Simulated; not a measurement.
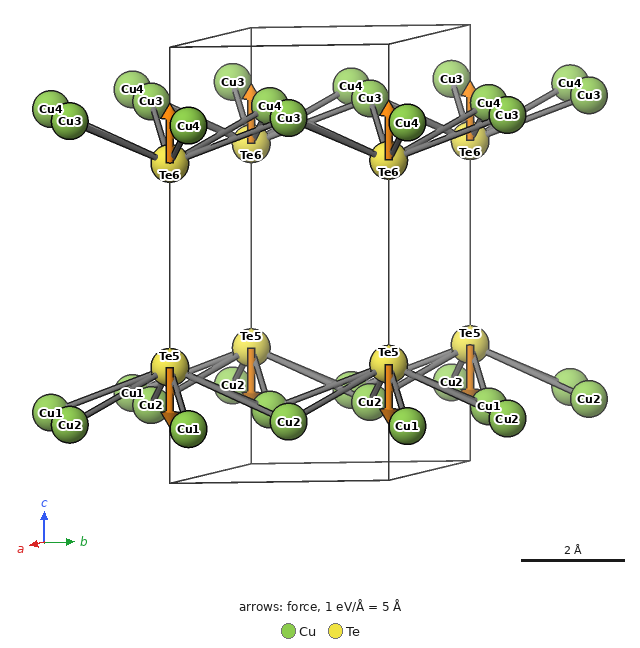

Starting geometry of solid Cu2Te (built on the database_191 type) with the computed forces as orange arrows. Style: ball-and-stick. Shown: the cell of the calculation, from a free direction.

Case: structure listed in a database for this formula (P6/mmm, No. 191).

Theory: DFT r2SCAN, scalar-relativistic, plane waves, PAW.

The input:
```yaml
crystal:
  lattice:
    - [4.3040142329, 0.0, 0.0]
    - [-2.1520071164, 3.7273856639, 0.0]
    - [0.0, 0.0, 8.523477]
  atoms:
    - { symbol: Cu, position: [0.66666667, 0.33333333, 0.151954] }
    - { symbol: Cu, position: [0.33333333, 0.66666667, 0.151954] }
    - { symbol: Cu, position: [0.33333333, 0.66666667, 0.848046] }
    - { symbol: Cu, position: [0.66666667, 0.33333333, 0.848046] }
    - { symbol: Te, position: [0.0, 0.0, 0.266188] }
    - { symbol: Te, position: [0.0, 0.0, 0.733812] }
basis:
  ecutwfc: 500
kpoints:
  mp_grid: { grid: [12, 12, 6] }
hamiltonian:
  xc: r2scan
scf:
  occupations: { method: gaussian, width: 0.1 }
output:
  forces: true
  stress: true
  eigenvalues: true
relax:
  adjacent_minimum: "off"
  f_tol: 0.01
  max_steps: 80
  cell: { stress_tol: 0.05 }
```

Command:
```bash
dft run input.yaml --threads 1 --pin off --max-ram 2560MiB --backend cpu --events-out ev --progress --plain --runs-dir out
```

> What follows when this structure is relaxed?

It isn't relaxed: the largest force vector, on Te atoms, is 0.24 eV/Å. The final displacements follow the starting forces only in part (cosine between the two patterns 0.77). The energy falls by 5.3 meV per atom in 4 accepted moves (5 points after the start). The largest force component goes from 0.24 to 0.0036 eV/Å. The pressure goes from −1.51 to 0.00 GPa. At 1 point the geometry stayed and the basis and grid were re-selected for the new cell (energy shift of 0.2 meV per atom at most each time). The largest moves relative to the cell, 0.095 Å, are those of Te5 and Te6. Te6 goes along +c. By element the largest moves are Te 0.095 Å, Cu 0.061 Å. The drawn cell changes as follows: a = b 4.304 → 4.265 Å (−0.9 %), c 8.523 → 8.809 Å (+3.4 %); the volume changes by +1.5 %. Among the contacts that change: Cu1–Cu4 2.590 → 2.555 Å, Cu1–Cu2 2.485 → 2.462 Å, Cu1–Te5 2.669 → 2.647 Å. The space group stays P6/mmm (No. 191). The run took roughly 13 core-minutes on a shared host.
